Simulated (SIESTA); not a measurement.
# BeSe (F-43m) in SIESTA: settings compared, part 2 of 2

SIESTA 5.4.2.

## Step 3: Band structure, PBE

The input, run.py:

```python
from ase import Atoms
from ase.calculators.siesta import Siesta
from ase.units import Ry, GPa

atoms = Atoms(
    ['Se', 'Be'],
    cell=[
        [0.0, 2.535, 2.535],
        [2.535, 0.0, 2.535],
        [2.535, 2.535, 0.0],
    ],
    scaled_positions=[
        [0.75, 0.75, 0.75],
        [0.0, 0.0, 0.0],
    ],
    pbc=True,
)

fdf = {
    'SCFMustConverge': False,
    'OccupationFunction': 'FD',
    'ElectronicTemperature': '0.05 eV',
    'MaxSCFIterations': '120',
    'SCF.Mixer.Method': 'Pulay',
    'SCF.Mixer.Weight': '0.25',
    'SCF.Mixer.History': '8',
    'SCF.DM.Tolerance': '5.0e-05',
    'SCF.H.Tolerance': '1.0e-03 eV',
    'WriteForces': 'true',
    'Charge.Mulliken': 'end',
    'BandLinesScale': 'ReciprocalLatticeVectors',
    'BandLines': ['  1    0.000000   0.000000   0.000000  \\Gamma', ' 12    0.500000   0.000000   0.500000  X', '  6    0.500000   0.250000   0.750000  W', '  4    0.375000   0.375000   0.750000  K', ' 13    0.000000   0.000000   0.000000  \\Gamma', ' 11    0.500000   0.500000   0.500000  L', '  8    0.625000   0.250000   0.625000  U', '  4    0.500000   0.250000   0.750000  W', '  9    0.500000   0.500000   0.500000  L', '  8    0.375000   0.375000   0.750000  K', '  1    0.625000   0.250000   0.625000  U', '  4    0.500000   0.000000   0.500000  X'],
    'PAO.PolarizationScheme': ['Be.2 non-perturbative'],
    'PAO.Basis': ['Se.1 4', 'n=4 0 2', '  5.139 0.000', 'n=4 1 2', '  6.735 0.000', 'n=3 2 2', '  2.657 0.000', 'n=4 2 1', '  6.735', 'Be.2 3', 'n=1 0 2', '  2.105 0.000', 'n=2 0 2', '  8.861 0.000', 'n=2 1 1', '  8.861'],
}
calc = Siesta(
    label="BeSe",
    command="siesta < PREFIX.fdf > PREFIX.out",
    pseudo_path="pseudos",
    pseudo_qualifier="",
    xc=('GGA', 'PBE'),
    basis_set="DZP",
    mesh_cutoff=800 * Ry,
    energy_shift=0.003 * Ry,
    kpts=[9, 9, 9],
    spin="non-polarized",
    fdf_arguments=fdf,
)
atoms.calc = calc

print(f"energy = {atoms.get_potential_energy():.6f} eV")
free = atoms.get_potential_energy(force_consistent=True)
print(f"free energy = {free:.6f} eV")
print("forces (eV/A):")
print(atoms.get_forces(apply_constraint=False).round(6))
print("stress (GPa, Voigt order, tension positive):", (atoms.get_stress() / GPa).round(4))
```

Potentials or basis: PseudoDojo 0.4 standard (PBE files), DZP (energy shift 0.003 Ry; two zetas on semicore shells).

Command:

```bash
$ python run.py
```

Run time: 27 s. Hardware: 1 thread of Arm Neoverse V2, shared host; peak memory 0.24 GiB.

It converged, with:

- Free energy: -3679.4045 eV
- Pressure: 4.5 GPa
- Band gap on the k mesh: 2.85 eV, indirect (least direct gap 5.12 eV)
- Band gap along the path: 2.78 eV, indirect (least direct gap 5.04 eV)

Levels at the corners of the path, in eV from the valence-band top:
```tsv
point	band 8	band 9	band 10	band 11	band 12	band 13
Γ	0.00	0.00	0.00	5.12	5.19	5.19
X	-5.37	-2.93	-2.93	2.78	4.69	12.54
W	-4.66	-4.11	-3.61	6.82	7.67	8.22
K	-4.93	-4.36	-2.46	4.03	7.63	10.52
Γ	0.00	0.00	0.00	5.12	5.19	5.19
L	-6.05	-1.20	-1.20	4.85	6.34	6.34
U	-4.93	-4.36	-2.46	4.03	7.63	10.52
W	-4.66	-4.11	-3.61	6.82	7.67	8.22
L	-6.05	-1.20	-1.20	4.85	6.34	6.34
K	-4.93	-4.36	-2.46	4.03	7.63	10.52
U	-4.93	-4.36	-2.46	4.03	7.63	10.52
X	-5.37	-2.93	-2.93	2.78	4.69	12.54
```

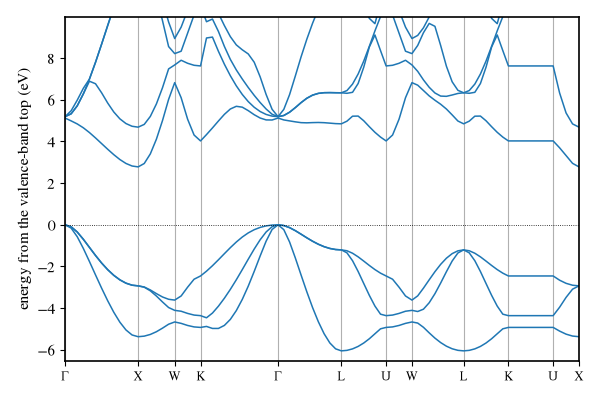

Bands along the path. Deeper bands lie below the picture.

Caveat: short orbitals over semicore shells can move pressures by several GPa; the basis of atomic orbitals isn't converged, which shifts pressures, moduli and gaps.

## Step 4: Band structure, PW91

run.py: that of step 3 with these lines changed.

```diff
@@ -33,3 +33,3 @@
     'PAO.PolarizationScheme': ['Be.2 non-perturbative'],
-    'PAO.Basis': ['Se.1 4', 'n=4 0 2', '  5.139 0.000', 'n=4 1 2', '  6.735 0.000', 'n=3 2 2', '  2.657 0.000', 'n=4 2 1', '  6.735', 'Be.2 3', 'n=1 0 2', '  2.105 0.000', 'n=2 0 2', '  8.861 0.000', 'n=2 1 1', '  8.861'],
+    'PAO.Basis': ['Se.1 4', 'n=4 0 2', '  5.129 0.000', 'n=4 1 2', '  6.749 0.000', 'n=3 2 2', '  2.662 0.000', 'n=4 2 1', '  6.749', 'Be.2 3', 'n=1 0 2', '  2.105 0.000', 'n=2 0 2', '  8.915 0.000', 'n=2 1 1', '  8.915'],
 }
@@ -40,3 +40,3 @@
     pseudo_qualifier="",
-    xc=('GGA', 'PBE'),
+    xc=('GGA', 'PW91'),
     basis_set="DZP",
```

Command:

```bash
$ python run.py
```

Run time: 28 s. Hardware: 1 thread of Arm Neoverse V2, shared host; peak memory 0.24 GiB.

It converged, with:

```yaml
Free_energy: -3682.2033 eV
Pressure: 4.4 GPa
Band_gap_on_the_k_mesh: 2.89 eV, indirect (least direct gap 5.11 eV)
Band_gap_along_the_path: 2.81 eV, indirect (least direct gap 5.06 eV)
```

Levels at the corners of the path, in eV from the valence-band top:
```tsv
point	band 7	band 8	band 9	band 10	band 11	band 12	band 13	band 14
Γ	-14.11	0.00	0.00	0.00	5.11	5.23	5.23	5.23
X	-12.19	-5.34	-2.91	-2.91	2.81	4.71	12.53	12.53
W	-12.15	-4.64	-4.09	-3.59	6.84	7.70	8.24	8.95
K	-12.21	-4.90	-4.34	-2.44	4.06	7.64	10.54	11.22
Γ	-14.11	0.00	0.00	0.00	5.11	5.23	5.23	5.23
L	-12.68	-6.02	-1.19	-1.19	4.88	6.37	6.37	11.23
U	-12.21	-4.90	-4.34	-2.44	4.06	7.64	10.54	11.22
W	-12.15	-4.64	-4.09	-3.59	6.84	7.70	8.24	8.95
L	-12.68	-6.02	-1.19	-1.19	4.88	6.37	6.37	11.23
K	-12.21	-4.90	-4.34	-2.44	4.06	7.64	10.54	11.22
U	-12.21	-4.90	-4.34	-2.44	4.06	7.64	10.54	11.22
X	-12.19	-5.34	-2.91	-2.91	2.81	4.71	12.53	12.53
```

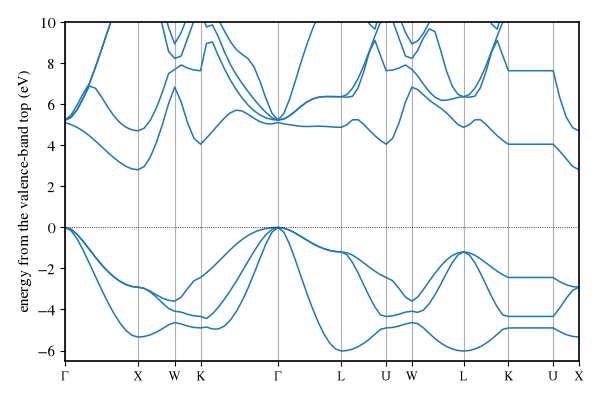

Bands along the path. Deeper bands lie below the picture.

Caveat: short orbitals over semicore shells can move pressures by several GPa; the potentials were made for another functional, which shifts forces and pressure; the basis of atomic orbitals isn't converged, which shifts pressures, moduli and gaps. As with any semilocal functional, this PW91 gap is likely too small.

## Step 5: The runs side by side

```csv
level,potentials or basis,gap on the mesh (eV),pressure (GPa)
WC,"PseudoDojo 0.4 standard (PBEsol files), DZP (energy shift 0.003 Ry; two zetas on semicore shells)",2.73,3.9
PBE,"PseudoDojo 0.4 standard (PBE files), DZP (energy shift 0.003 Ry; two zetas on semicore shells)",2.85,4.5
PW91,"PseudoDojo 0.4 standard (PBE files), DZP (energy shift 0.003 Ry; two zetas on semicore shells)",2.89,4.4
```

Alike in all rows: task band structure; no spin polarisation; cell as given; k mesh 9 × 9 × 9; smearing fermi-dirac 0.05 eV; grid cutoff 800 Ry; energy shift 0.003 Ry.

Caveats: short orbitals over semicore shells can move pressures by several GPa; the basis of atomic orbitals isn't converged, which shifts pressures, moduli and gaps; the potentials were made for another functional, which shifts forces and pressure (some runs).

Total energies depend on the potentials used, so only differences within one code and one set of settings carry meaning.
